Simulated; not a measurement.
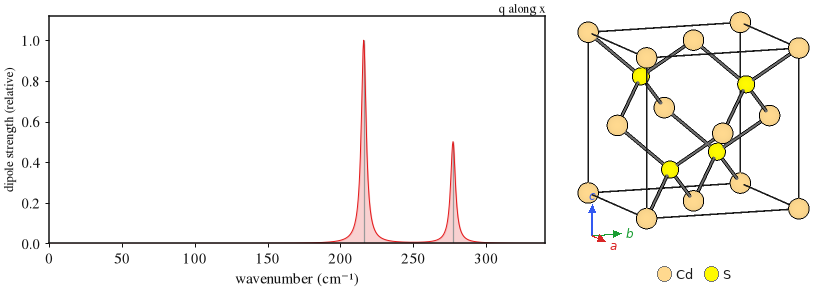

Plotted: polar optical modes, transverse and longitudinal, approaching the zone centre along x for CdS, space group F-43m (No. 216). Lines are broadened by Lorentzians of 4 cm⁻¹ full width; the spectrum is scaled to its strongest line. The conventional cell is drawn beside the plot.

Starting cell:
```yaml
crystal:
  lattice:
    - [0.00000, 2.96321, 2.96321]
    - [2.96321, 0.00000, 2.96321]
    - [2.96321, 2.96321, 0.00000]
  atoms:
    - { symbol: Cd, position: [0.00000, 0.00000, 0.00000] }
    - { symbol: S, position: [0.25000, 0.25000, 0.25000] }
```

How it was computed, with an electronic-structure code: optical phonons of an insulator on the approach to the zone centre along x, y and z with the field of polar modes, imaginary frequencies are negative; plane waves with PAW datasets. Level: PBE, no spin polarisation.

wave cutoff 420 eV; k mesh 8×8×8; occupations fixed; pressure 0 GPa.

Which of the stronger lines are transverse and which longitudinal?

The transverse (TO, twofold) lines lie at 216.0 and the longitudinal (LO) ones at 277.3 cm⁻¹, the same along x, y and z by the cubic symmetry.

Caveats: response not fully shown to be converged on the k mesh.

The PBE phonon run behind this took 6.3 min of wall time on one thread of Arm Neoverse V2, with a peak memory of 1 GiB. Launch command: `dft run input.yaml --threads 1 --pin off --max-ram 3072MiB --backend cpu --events-out ev --progress --plain --runs-dir out`. The host was shared, so the time is rough. The program was a development build.
